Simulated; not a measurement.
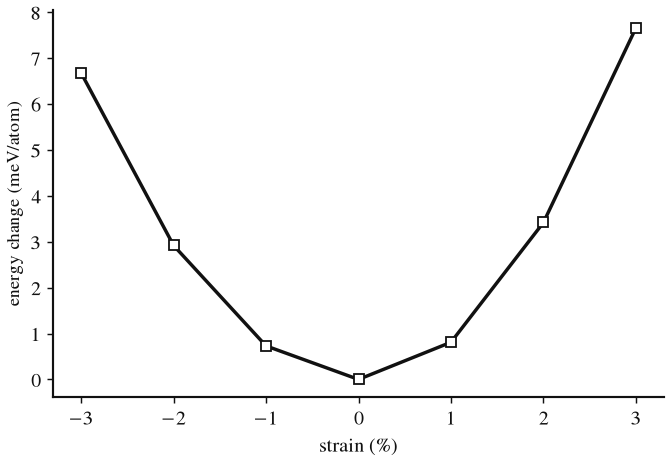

The figure shows the energy change against strain.

Calculation: energy, stress and cell of a relaxed crystal along a series of strains, atoms and what the cell freedom names relaxed within the symmetry; stress is positive in compression; plane waves with PAW datasets, Γ-centred k mesh; energies extrapolated to zero smearing. Level: PBE, no spin polarisation.

**For which of these solids was it computed?**
A. W₃N₄, Pm-3m (No. 221), 10.7 Å³/atom, strain kind isotropic
B. Al₃Cu, P4/mmm (No. 123), 15.1 Å³/atom, strain kind uniaxial c
C. Ag, P6_3/mmc (No. 194), 17.9 Å³/atom, strain kind shear ca

B, Al₃Cu: energy change from 0.00 meV/atom to 7.66 meV/atom. The others give: W₃N₄, energy change from 0.00 meV/atom to 44.54 meV/atom; Ag, energy change from 0.00 meV/atom to 4.67 meV/atom.

For Ag, limits of the calculation: given cell holds a small stress on this mesh.

Timing: 18 timed runs behind this (inputs of 4 to 7 atoms) needed 2.7 s to 2.9 min of wall time each (median 28 s), on 1 to 2 threads of various Intel Xeon processors. The hosts were shared, and the program was a development build.
